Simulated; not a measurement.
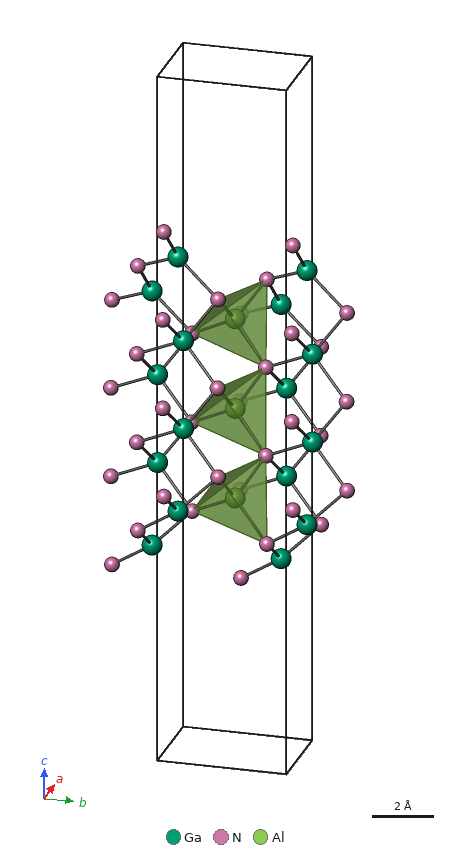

View from a general direction, drawn as a polyhedral model. The wireframe shows the simulation cell. Some neighbours outside the box are added.

- The formula is Al3Ga4N7.
- It has 14 atoms to the cell (3 Al, 4 Ga, 7 N).
- The polyhedra are AlN4 tetrahedra; they share corners.
- The neighbours of Al are four N in a tetrahedral arrangement at about 1.9 Å. Ga takes two kinds of site: two a cell with three N at about 1.9 Å; two a cell with four N in a tetrahedral arrangement at about 2.0 Å.
- Taking every contact within bonding distance, one finds N 3 to 4 (mean 3.7).
- The bonds build Al3Ga4N7 layers parallel to (001).

Its origin is a structure listed in the Materials Project, from which, or from its relaxed cell, a slab was cut. The atoms were relaxed in a fixed cell with DFT PBE, scalar-relativistic, plane waves, PAW.

Run time: the PBE relaxation behind this (14 atoms in its input) took 6.3 min of wall time on one thread of Intel Xeon at 2.7 GHz, with a peak memory of 0.71 GiB. The host was shared, so the time is rough. The program was a development build.
